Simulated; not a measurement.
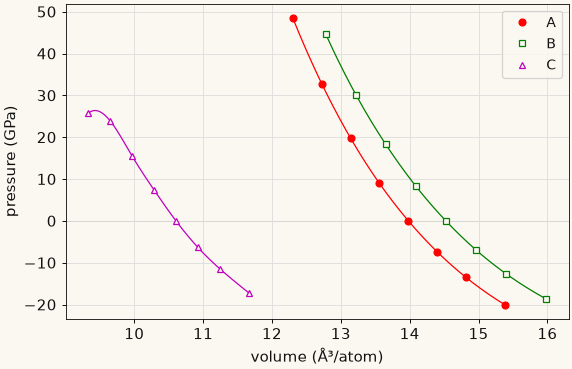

The plot gives the computed pressure against volume, with one curve for each compound, for FeCo₃, MnPt₃ and NiPt₃ (all in space group Pm-3m (No. 221)). The labels are replaced by letters.

How it was computed, with an electronic-structure code: third-order Birch-Murnaghan fit to density functional energies at scaled volumes of the given relaxed cell, shape and atoms relaxed at each volume (as far as symmetry leaves them free); energies count from the fitted minimum; plane waves with PAW datasets, Γ-centred k mesh. Level: PBEsol, collinear spin.

- wave cutoff: 420 eV
- k mesh: 12×12×12
- occupations: Gaussian
- smearing width: 0.1 eV

Q: Which letter stands for which compound?

A: A: NiPt3; B: MnPt3; C: FeCo3.

Limits of the calculation: poor fit (FeCo3); pressure derivative unusual (FeCo3).

Run times: 24 of the runs behind this (inputs of 4 atoms) took 16 s to 3.1 min of wall time each (median 27 s), on one thread of various AMD EPYC and Intel Xeon processors. The hosts were shared, so the times are rough. The program was a development build.
